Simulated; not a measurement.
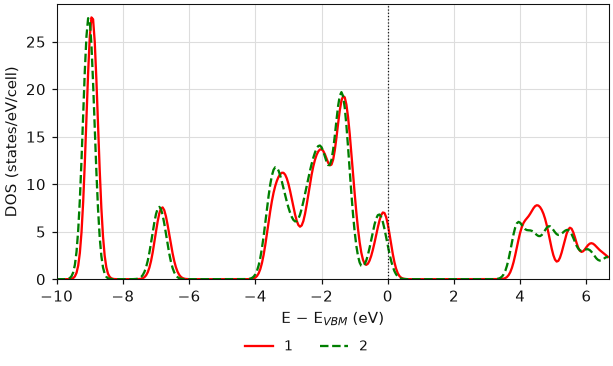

Densities of states of two runs on RbGeCl₃, space group P2_1/m, 10 atoms in the cell, each from its own valence-band top, built from the levels of each run's k mesh with Gaussians 0.4 eV wide, which blur the band edges.

Input of the base run:

```
crystal:
  lattice:
    - [7.937001, 0.0, 0.0]
    - [0.0, 6.896686, 0.0]
    - [-1.621332, 0.0, 5.530196]
  atoms:
    - { symbol: Ge, position: [0.1205, 0.25, 0.0738] }
    - { symbol: Ge, position: [0.8795, 0.75, 0.9262] }
    - { symbol: Cl, position: [0.1256, 0.25, 0.6761] }
    - { symbol: Cl, position: [0.8744, 0.75, 0.3239] }
    - { symbol: Cl, position: [0.3233, 0.0062, 0.1878] }
    - { symbol: Cl, position: [0.6767, 0.5062, 0.8122] }
    - { symbol: Cl, position: [0.6767, 0.9938, 0.8122] }
    - { symbol: Cl, position: [0.3233, 0.4938, 0.1878] }
    - { symbol: Rb, position: [0.7057, 0.25, 0.3257] }
    - { symbol: Rb, position: [0.2943, 0.75, 0.6743] }
  symmetry: { tolerance: 0.0003 }
kpoints:
  mp_grid: { grid: [3, 3, 3], shift: [0, 0, 0] }
magnetization:
  spin_polarized: false
scf:
  occupations: { method: fermi_dirac }
hamiltonian:
  pseudopotentials: { kind: paw }
  xc: pbe
basis:
  ecutwfc: 420
output:
  forces: true
  stress: true
  eigenvalues: true
  write_density: true
  write_potential: true
  elf: true
  volumetric_format: npy
```

Launched with:
```bash
dft run input.yaml --threads 1 --pin off --max-ram 2560MiB --backend cpu --events-out ev --progress --plain --runs-dir out
```

The second run changes kpoints.mp_grid.grid from [3, 3, 3] to [4, 4, 4] and scf.occupations.width from the default to 0.05 eV.

Question: Which curve is the changed run?

Answer: Curve 2. The base run has a gap of 3.90 eV on its mesh; the changed run has a gap of 3.72 eV on its mesh. The finer mesh has more levels, so its curve is smoother. The free energy rises by 0.7 meV an atom.

On the base run: The atoms aren't at rest in this cell (largest force 0.6 eV/Å), so the relaxed material can differ.

Of two timed runs behind this (inputs of 10 atoms), the shorter took 15 s of wall time and the longer 41 s, on one thread of Arm Neoverse V1. The hosts were shared, and the program was a development build.
